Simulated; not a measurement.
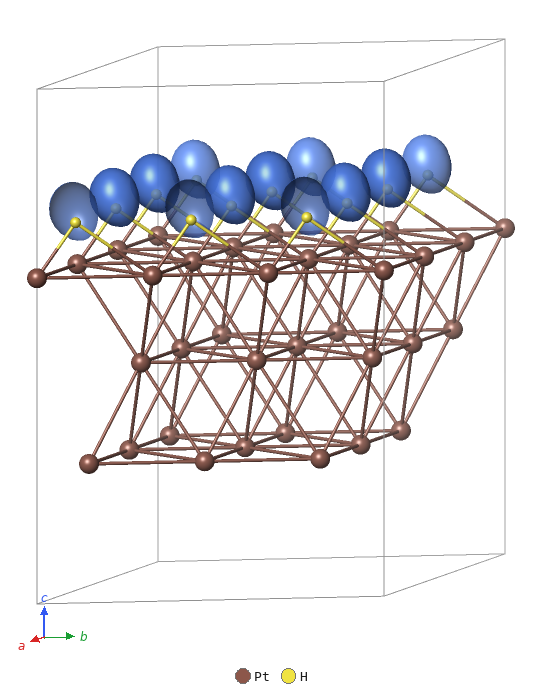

Figure 1: HPt₃ (slab). Isosurface of the electron localisation function at 0.8 (blue), seen slightly off an axis. Only the valence region is drawn (cores and ρ < 0.01 e/Å³ removed). Sticks mark near contacts.

Relaxed with some atoms or directions held in place (force components of up to 0.3 eV/Å remain); computed without spin polarisation.

Level of theory: DFT PBEsol, scalar-relativistic, plane waves, PAW.

Core electrons are frozen (PAW), and the valence fields are smoothed inside the atomic spheres.

What do the ELF domains correspond to?

The ELF exceeds this value in one region around a hydrogen nucleus, counted in one cell of 4 atoms. Counts are for one cell; the picture repeats the cell along the surface. Profiles from the grid: Pt–H (1.60 Å): the ELF climbs to about 1 towards the hydrogen. Pt–Pt (2.77 Å): the ELF is about 0.30 at the midpoint: no shared electron pair shows on this line.

Cost: the PBEsol relaxation behind this (4 atoms in its input) took 86 s (wall time) on one thread of Arm Neoverse V2, with a peak memory of 0.5 GiB. The host was shared, so the time is rough. The program was a development build.
